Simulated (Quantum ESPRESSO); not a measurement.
**Run report: CoSi, single-point calculation**

The run: single-point calculation of CoSi (P2₁3, 8 atoms in the cell). Method and program: Kohn-Sham DFT of a periodic cell, LDA, PseudoDojo 0.4.1 SR LDA standard, spin-polarised (Quantum ESPRESSO 7.5).

The structure derives from an entry of the Crystallography Open Database.

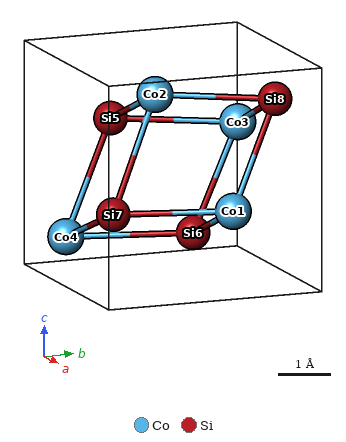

**Figure 1.** The input geometry (ball-and-stick view of the cell of the calculation, seen slightly off an axis; atoms are numbered from 1 in the order of the input). Near neighbours in the crystal (not all of them lie inside the picture): Co has 7 Si at 2.28 to 2.47 Å; Si has 7 Co at 2.28 to 2.47 Å.

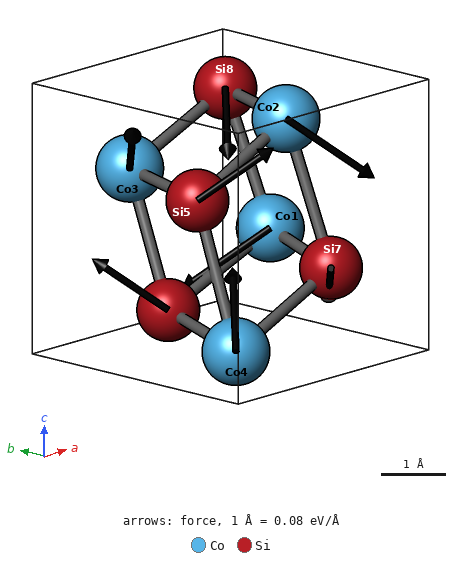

**Figure 2.** Forces on the atoms as black arrows (ball-and-stick view of the cell of the calculation, seen at an oblique angle; atoms are numbered from 1 in the order of the input). The largest act on all 4 Co atoms (0.14 eV/Å); all 4 Si atoms (0.12 eV/Å). The geometry is not a stationary point of this energy.

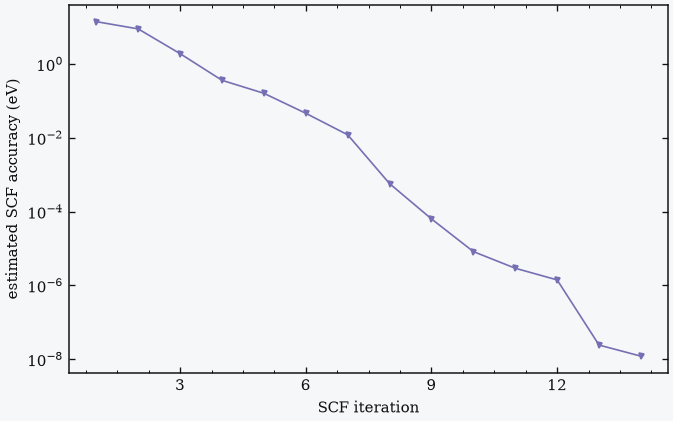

**Figure 3.** Convergence of the self-consistent field: estimated SCF accuracy against the iteration. The field takes 14 iterations in all.

These pictures come from the run below.

## The input
```
&CONTROL
  calculation = 'scf'
  prefix = 'pwscf'
  outdir = './tmp'
  pseudo_dir = './pseudo'
  tprnfor = .true.
  tstress = .true.
  disk_io = 'nowf'
/
&SYSTEM
  ibrav = 0
  nat = 8
  ntyp = 2
  ecutwfc = 96
  nbnd = 58
  occupations = 'smearing'
  smearing = 'fd'
  degauss = 0.00367493
  nspin = 2
  starting_magnetization(1) = 0.1176
  starting_magnetization(2) = 0
/
&ELECTRONS
  conv_thr = 1.6d-09
  electron_maxstep = 120
  mixing_beta = 0.3
/
ATOMIC_SPECIES
Co    58.9332 Co.upf
Si    28.0850 Si.upf
CELL_PARAMETERS angstrom
   4.4380000000    0.0000000000    0.0000000000
   0.0000000000    4.4380000000    0.0000000000
   0.0000000000    0.0000000000    4.4380000000
ATOMIC_POSITIONS crystal
Co     0.8600000000    0.6400000000    0.3600000000
Co     0.6400000000    0.3600000000    0.8600000000
Co     0.3600000000    0.8600000000    0.6400000000
Co     0.1400000000    0.1400000000    0.1400000000
Si     0.1570000000    0.3430000000    0.6570000000
Si     0.3430000000    0.6570000000    0.1570000000
Si     0.6570000000    0.1570000000    0.3430000000
Si     0.8430000000    0.8430000000    0.8430000000
K_POINTS automatic
3 3 3 0 0 0
```

Run as:
```bash
OMP_NUM_THREADS=1 pw.x -in pw.in > pw.out
```

## Output
```
This program is part of the open-source Quantum ESPRESSO suite
     for quantum simulation of materials; please cite
         "P. Giannozzi et al., J. Phys.:Condens. Matter 21 395502 (2009);
         "P. Giannozzi et al., J. Phys.:Condens. Matter 29 465901 (2017);
         "P. Giannozzi et al., J. Chem. Phys. 152 154105 (2020);
          URL
     in publications or presentations arising from this work. More details at

     Message from routine setup:
     using ibrav=0 with symmetry is DISCOURAGED, use correct ibrav instead

     G-vector sticks info
     --------------------
     sticks:   dense  smooth     PW     G-vecs:    dense   smooth      PW
     Sum        2145    2145    593                74893    74893   10779

     Using Slab Decomposition

     bravais-lattice index     =            0
     lattice parameter (alat)  =       8.3866  a.u.
     unit-cell volume          =     589.8730 (a.u.)^3
     number of atoms/cell      =            8
     number of atomic types    =            2
     number of electrons       =        84.00
     number of Kohn-Sham states=           58
     kinetic-energy cutoff     =      96.0000  Ry
     charge density cutoff     =     384.0000  Ry
     scf convergence threshold =      1.6E-09
     mixing beta               =       0.3000
     number of iterations used =            8  plain     mixing
     Exchange-correlation= SLA  PW   NOGX NOGC
                           (   1   4   0   0   0   0   0)

     celldm(1)=   8.386605  celldm(2)=   0.000000  celldm(3)=   0.000000
     celldm(4)=   0.000000  celldm(5)=   0.000000  celldm(6)=   0.000000

     crystal axes: (cart. coord. in units of alat)
               a(1) = (   1.000000   0.000000   0.000000 )
               a(2) = (   0.000000   1.000000   0.000000 )
               a(3) = (   0.000000   0.000000   1.000000 )

     reciprocal axes: (cart. coord. in units 2 pi/alat)
               b(1) = (  1.000000  0.000000  0.000000 )
               b(2) = (  0.000000  1.000000  0.000000 )
               b(3) = (  0.000000  0.000000  1.000000 )

     PseudoPot. # 1 for Co read from file:
     Co.upf
     Pseudo is Norm-conserving + core correction, Zval = 17.0
     Generated using ONCVPSP code by D. R. Hamann
     Using radial grid of 1372 points,  6 beta functions with:
                l(1) =   0
                l(2) =   0
                l(3) =   1
                l(4) =   1
                l(5) =   2
                l(6) =   2

     PseudoPot. # 2 for Si read from file:
     Si.upf
     Pseudo is Norm-conserving + core correction, Zval =  4.0
     Generated using ONCVPSP code by D. R. Hamann
     Using radial grid of 1510 points,  6 beta functions with:
                l(1) =   0
                l(2) =   0
                l(3) =   1
                l(4) =   1
                l(5) =   2
                l(6) =   2

     atomic species   valence    mass     pseudopotential
     Co               17.00    58.93320     Co( 1.00)
     Si                4.00    28.08500     Si( 1.00)

     Starting magnetic structure
     atomic species   magnetization
     Co              0.118
     Si              0.000

     12 Sym. Ops. (no inversion) found ( 9 have fractional translation)

   Cartesian axes

     site n.     atom                  positions (alat units)
         1        Co     tau(   1) = (   0.8600000   0.6400000   0.3600000  )
         2        Co     tau(   2) = (   0.6400000   0.3600000   0.8600000  )
         3        Co     tau(   3) = (   0.3600000   0.8600000   0.6400000  )
         4        Co     tau(   4) = (   0.1400000   0.1400000   0.1400000  )
         5        Si     tau(   5) = (   0.1570000   0.3430000   0.6570000  )
         6        Si     tau(   6) = (   0.3430000   0.6570000   0.1570000  )
         7        Si     tau(   7) = (   0.6570000   0.1570000   0.3430000  )
         8        Si     tau(   8) = (   0.8430000   0.8430000   0.8430000  )

     number of k points=     4  Fermi-Dirac smearing, width (Ry)=  0.0037
                       cart. coord. in units 2pi/alat
        k(    1) = (   0.0000000   0.0000000   0.0000000), wk =   0.0370370
        k(    2) = (   0.0000000   0.0000000   0.3333333), wk =   0.2222222
        k(    3) = (   0.0000000   0.3333333   0.3333333), wk =   0.4444444
        k(    4) = (   0.3333333   0.3333333   0.3333333), wk =   0.2962963

     Dense  grid:    74893 G-vectors     FFT dimensions: (  54,  54,  54)

     Generating pointlists ...
     new r_m :   0.2122 (alat units)  1.7796 (a.u.) for type    1
     new r_m :   0.2122 (alat units)  1.7796 (a.u.) for type    2

     Initial potential from superposition of free atoms

     starting charge      83.9969, renormalised to      84.0000
     Starting wfcs are   56 randomized atomic wfcs +    2 random wfcs

     Self-consistent Calculation

     iteration #  1     ecut=    96.00 Ry     beta= 0.30
     Davidson diagonalization with overlap
     ethr =  1.00E-02,  avg # of iterations =  4.1

     total energy              =   -1256.92622815 Ry
     estimated scf accuracy    <       0.99792824 Ry

     total magnetization       =     1.49 Bohr mag/cell
     absolute magnetization    =     2.68 Bohr mag/cell

     iteration #  2     ecut=    96.00 Ry     beta= 0.30
     Davidson diagonalization with overlap
     ethr =  1.19E-03,  avg # of iterations =  2.0

     total energy              =   -1257.06630560 Ry
     estimated scf accuracy    <       0.65411586 Ry

     total magnetization       =     2.31 Bohr mag/cell
     absolute magnetization    =     3.17 Bohr mag/cell

     iteration #  3     ecut=    96.00 Ry     beta= 0.30
     Davidson diagonalization with overlap
     ethr =  7.79E-04,  avg # of iterations =  1.0

     total energy              =   -1257.16797434 Ry
     estimated scf accuracy    <       0.14098367 Ry

     total magnetization       =     1.34 Bohr mag/cell
     absolute magnetization    =     2.40 Bohr mag/cell

     iteration #  4     ecut=    96.00 Ry     beta= 0.30
     Davidson diagonalization with overlap
     ethr =  1.68E-04,  avg # of iterations =  4.5

     total energy              =   -1257.19063517 Ry
     estimated scf accuracy    <       0.02672814 Ry

     total magnetization       =     0.56 Bohr mag/cell
     absolute magnetization    =     1.24 Bohr mag/cell

     iteration #  5     ecut=    96.00 Ry     beta= 0.30
     Davidson diagonalization with overlap
     ethr =  3.18E-05,  avg # of iterations =  7.1

     total energy              =   -1257.19888485 Ry
     estimated scf accuracy    <       0.01153932 Ry

     total magnetization       =     0.48 Bohr mag/cell
     absolute magnetization    =     1.06 Bohr mag/cell

     iteration #  6     ecut=    96.00 Ry     beta= 0.30
     Davidson diagonalization with overlap
     ethr =  1.37E-05,  avg # of iterations =  4.0

     total energy              =   -1257.20311822 Ry
     estimated scf accuracy    <       0.00336503 Ry

     total magnetization       =     0.08 Bohr mag/cell
     absolute magnetization    =     0.32 Bohr mag/cell

     iteration #  7     ecut=    96.00 Ry     beta= 0.30
     Davidson diagonalization with overlap
     ethr =  4.01E-06,  avg # of iterations =  5.8

     total energy              =   -1257.20381952 Ry
     estimated scf accuracy    <       0.00084881 Ry

     total magnetization       =     0.06 Bohr mag/cell
     absolute magnetization    =     0.22 Bohr mag/cell

     iteration #  8     ecut=    96.00 Ry     beta= 0.30
     Davidson diagonalization with overlap
     ethr =  1.01E-06,  avg # of iterations =  3.2

     total energy              =   -1257.20417263 Ry
     estimated scf accuracy    <       0.00004191 Ry

     total magnetization       =     0.00 Bohr mag/cell
     absolute magnetization    =     0.03 Bohr mag/cell

     iteration #  9     ecut=    96.00 Ry     beta= 0.30
     Davidson diagonalization with overlap
     ethr =  4.99E-08,  avg # of iterations =  2.2

     total energy              =   -1257.20418219 Ry
     estimated scf accuracy    <       0.00000460 Ry

     total magnetization       =     0.00 Bohr mag/cell
     absolute magnetization    =     0.01 Bohr mag/cell

     iteration # 10     ecut=    96.00 Ry     beta= 0.30
     Davidson diagonalization with overlap
     ethr =  5.47E-09,  avg # of iterations =  2.6

     total energy              =   -1257.20418395 Ry
     estimated scf accuracy    <       0.00000060 Ry

     total magnetization       =    -0.00 Bohr mag/cell
     absolute magnetization    =     0.00 Bohr mag/cell

     iteration # 11     ecut=    96.00 Ry     beta= 0.30
     Davidson diagonalization with overlap
     ethr =  7.11E-10,  avg # of iterations =  2.2

     total energy              =   -1257.20418406 Ry
     estimated scf accuracy    <       0.00000021 Ry

     total magnetization       =     0.00 Bohr mag/cell
     absolute magnetization    =     0.00 Bohr mag/cell

     iteration # 12     ecut=    96.00 Ry     beta= 0.30
     Davidson diagonalization with overlap
     ethr =  2.50E-10,  avg # of iterations =  2.0

     total energy              =   -1257.20418412 Ry
     estimated scf accuracy    <       0.00000010 Ry

     total magnetization       =    -0.00 Bohr mag/cell
     absolute magnetization    =     0.00 Bohr mag/cell

     iteration # 13     ecut=    96.00 Ry     beta= 0.30
     Davidson diagonalization with overlap
     ethr =  1.25E-10,  avg # of iterations =  2.0

     total energy              =   -1257.20418414 Ry
     estimated scf accuracy    <          1.8E-09 Ry

     total magnetization       =     0.00 Bohr mag/cell
     absolute magnetization    =     0.00 Bohr mag/cell

     iteration # 14     ecut=    96.00 Ry     beta= 0.30
     Davidson diagonalization with overlap
     ethr =  2.19E-12,  avg # of iterations =  3.8

     Magnetic moment per site  (integrated on atomic sphere of radius R)
     atom   1 (R=0.212)  charge= 15.3169  magn=  0.0000
     atom   2 (R=0.212)  charge= 15.3169  magn=  0.0000
     atom   3 (R=0.212)  charge= 15.3169  magn=  0.0000
     atom   4 (R=0.212)  charge= 15.3169  magn=  0.0000
     atom   5 (R=0.212)  charge=  1.7134  magn= -0.0000
     atom   6 (R=0.212)  charge=  1.7134  magn= -0.0000
     atom   7 (R=0.212)  charge=  1.7134  magn= -0.0000
     atom   8 (R=0.212)  charge=  1.7134  magn= -0.0000

     End of self-consistent calculation

 ------ SPIN UP ------------

          k = 0.0000 0.0000 0.0000 (  9435 PWs)   bands (ev):

   -77.5405 -77.5285 -77.5285 -77.5285 -41.3173 -41.3173 -41.3173 -41.2741
   -41.2574 -41.2574 -41.2574 -41.2193 -41.2193 -41.2033 -41.2033 -41.2033
     2.9234   8.3898   8.3898   8.3898  11.0833  11.0833  11.0833  12.7770
    12.7770  12.7770  13.3101  13.4327  13.4327  13.7329  13.7329  13.7329
    14.1902  14.1902  14.1902  15.6299  15.6299  15.6299  15.7573  15.7573
    16.5202  16.5202  16.5202  18.9901  18.9901  18.9901  19.4651  19.4651
    20.0834  20.0834  20.0834  21.4711  22.5804  22.5804  22.5804  24.7714
    24.7714  24.7714

          k = 0.0000 0.0000 0.3333 (  9374 PWs)   bands (ev):

   -77.5382 -77.5330 -77.5278 -77.5270 -41.3241 -41.3208 -41.3005 -41.2824
   -41.2686 -41.2645 -41.2350 -41.2181 -41.2114 -41.2100 -41.2081 -41.2035
     3.7354   5.9507   8.8811   9.6016  10.3963  11.3257  11.4360  11.8247
    12.6264  12.7966  13.4405  13.5806  13.7166  13.7629  13.8405  13.9016
    14.0654  14.3858  14.5626  15.0568  15.4393  15.5918  15.7847  15.8630
    16.1410  16.2317  17.3994  17.9123  18.0299  18.2130  19.3949  20.3019
    20.7079  20.8032  21.3072  22.0677  22.1961  22.4902  22.7900  23.7018
    24.9527  25.7627

          k = 0.0000 0.3333 0.3333 (  9356 PWs)   bands (ev):

   -77.5364 -77.5335 -77.5285 -77.5275 -41.3219 -41.3166 -41.3013 -41.2897
   -41.2688 -41.2628 -41.2396 -41.2270 -41.2111 -41.2072 -41.2031 -41.1983
     4.5128   6.2475   7.2766   8.6962  10.8092  10.9791  11.7860  12.0732
    12.6221  12.8701  13.0527  13.3170  13.7138  13.9185  14.0679  14.2694
    14.3412  14.5542  14.7914  15.0640  15.1623  15.2320  15.6024  15.7011
    16.0754  16.3736  17.2687  17.8431  18.5604  18.8869  19.1379  19.3898
    20.0069  20.4656  21.1491  21.4858  23.9088  24.2016  24.7606  25.3710
    25.9392  26.6487

          k = 0.3333 0.3333 0.3333 (  9396 PWs)   bands (ev):

   -77.5349 -77.5330 -77.5295 -77.5285 -41.3191 -41.3147 -41.3051 -41.2972
   -41.2642 -41.2570 -41.2431 -41.2332 -41.2092 -41.2051 -41.2013 -41.1986
     5.2493   6.6514   7.3637   8.3560   9.1729  10.0998  11.0831  11.8640
    12.7839  13.1859  13.3763  13.5063  13.6786  13.8631  13.8802  14.0710
    14.5506  14.7922  15.0150  15.1024  15.1318  15.3403  15.3588  15.5243
    16.0890  16.2759  16.7842  17.1926  19.0939  20.2310  20.3277  20.9831
    21.0749  21.0838  22.1815  22.5296  23.0057  23.5731  24.2092  24.2694
    25.8629  26.6216

 ------ SPIN DOWN ----------

          k = 0.0000 0.0000 0.0000 (  9435 PWs)   bands (ev):

   -77.5404 -77.5284 -77.5284 -77.5284 -41.3172 -41.3172 -41.3172 -41.2740
   -41.2573 -41.2573 -41.2573 -41.2193 -41.2193 -41.2032 -41.2032 -41.2032
     2.9234   8.3898   8.3898   8.3898  11.0834  11.0834  11.0834  12.7770
    12.7770  12.7770  13.3101  13.4327  13.4327  13.7329  13.7329  13.7329
    14.1902  14.1902  14.1902  15.6300  15.6300  15.6300  15.7573  15.7573
    16.5202  16.5202  16.5202  18.9902  18.9902  18.9902  19.4651  19.4651
    20.0835  20.0835  20.0835  21.4711  22.5804  22.5804  22.5804  24.7714
    24.7714  24.7714

          k = 0.0000 0.0000 0.3333 (  9374 PWs)   bands (ev):

   -77.5381 -77.5329 -77.5277 -77.5269 -41.3240 -41.3207 -41.3004 -41.2823
   -41.2686 -41.2645 -41.2349 -41.2180 -41.2113 -41.2100 -41.2080 -41.2034
     3.7354   5.9507   8.8811   9.6016  10.3963  11.3257  11.4360  11.8247
    12.6264  12.7966  13.4406  13.5807  13.7167  13.7630  13.8405  13.9016
    14.0654  14.3859  14.5627  15.0569  15.4394  15.5919  15.7848  15.8631
    16.1411  16.2318  17.3995  17.9124  18.0299  18.2130  19.3950  20.3019
    20.7079  20.8033  21.3072  22.0677  22.1961  22.4902  22.7900  23.7019
    24.9528  25.7627

          k = 0.0000 0.3333 0.3333 (  9356 PWs)   bands (ev):

   -77.5364 -77.5334 -77.5284 -77.5274 -41.3218 -41.3165 -41.3012 -41.2896
   -41.2688 -41.2627 -41.2395 -41.2269 -41.2111 -41.2071 -41.2030 -41.1983
     4.5128   6.2475   7.2766   8.6963  10.8092  10.9792  11.7860  12.0733
    12.6221  12.8702  13.0527  13.3170  13.7139  13.9185  14.0679  14.2695
    14.3412  14.5543  14.7914  15.0641  15.1624  15.2320  15.6025  15.7011
    16.0755  16.3737  17.2688  17.8431  18.5604  18.8870  19.1379  19.3899
    20.0069  20.4657  21.1491  21.4859  23.9088  24.2016  24.7606  25.3710
    25.9392  26.6481

          k = 0.3333 0.3333 0.3333 (  9396 PWs)   bands (ev):

   -77.5348 -77.5329 -77.5295 -77.5284 -41.3190 -41.3146 -41.3050 -41.2971
   -41.2641 -41.2569 -41.2431 -41.2331 -41.2092 -41.2050 -41.2012 -41.1986
     5.2493   6.6514   7.3637   8.3560   9.1729  10.0998  11.0831  11.8640
    12.7839  13.1859  13.3764  13.5064  13.6787  13.8631  13.8802  14.0710
    14.5506  14.7922  15.0150  15.1025  15.1318  15.3403  15.3589  15.5243
    16.0890  16.2760  16.7843  17.1927  19.0940  20.2310  20.3277  20.9831
    21.0749  21.0838  22.1816  22.5296  23.0057  23.5731  24.2092  24.2694
    25.8629  26.6216

     the Fermi energy is    16.5681 ev

!    total energy              =   -1257.20418414 Ry
     estimated scf accuracy    <          9.0E-10 Ry
     smearing contrib. (-TS)   =      -0.00101969 Ry
     internal energy E=F+TS    =   -1257.20316445 Ry

     The total energy is F=E-TS. E is the sum of the following terms:
     one-electron contribution =    -696.00346217 Ry
     hartree contribution      =     404.38469649 Ry
     xc contribution           =    -235.80512827 Ry
     ewald contribution        =    -729.77927050 Ry

     total magnetization       =     0.00 Bohr mag/cell
     absolute magnetization    =     0.00 Bohr mag/cell

     convergence has been achieved in  14 iterations

     Forces acting on atoms (cartesian axes, Ry/au):

     atom    1 type  1   force =    -0.00311332    0.00311332   -0.00311332
     atom    2 type  1   force =     0.00311332   -0.00311332   -0.00311332
     atom    3 type  1   force =    -0.00311332   -0.00311332    0.00311332
     atom    4 type  1   force =     0.00311332    0.00311332    0.00311332
     atom    5 type  2   force =     0.00267861   -0.00267861    0.00267861
     atom    6 type  2   force =    -0.00267861    0.00267861    0.00267861
     atom    7 type  2   force =     0.00267861    0.00267861   -0.00267861
     atom    8 type  2   force =    -0.00267861   -0.00267861   -0.00267861

     Total force =     0.014227     Total SCF correction =     0.000046

     Computing stress (Cartesian axis) and pressure

          total   stress  (Ry/bohr**3)                   (kbar)     P=     -131.40
  -0.00089321   0.00000000   0.00000000         -131.40        0.00        0.00
   0.00000000  -0.00089321   0.00000000            0.00     -131.40        0.00
   0.00000000   0.00000000  -0.00089321            0.00        0.00     -131.40

=------------------------------------------------------------------------------=
   JOB DONE.
=------------------------------------------------------------------------------=
```

## Summary

| quantity | value |
| --- | --- |
| outcome | converged |
| space group (tolerance 0.01 Å) | P2₁3 (198) |
| electrons treated | 84 |
| free energy | −17105.1343 eV |
| Fermi energy | 16.568 eV |
| gap on the k-point mesh | none (metallic) |
| net moment of the cell | 0.00 μB |
| integrated absolute moment | 0.00 μB |
| pressure | −13.14 GPa |
| largest force (length of the vector) | 0.139 eV/Å |
| hardware | 1 thread of Arm Neoverse V1, 24 GiB of memory available, shared host |
| wall time | 2.1 min |
| peak memory | 0.23 GiB |

## Notes

Points of doubt noted for this run: coarse mesh. The cell is under a tension of 13.1 GPa at this level, so it is not at its equilibrium volume.
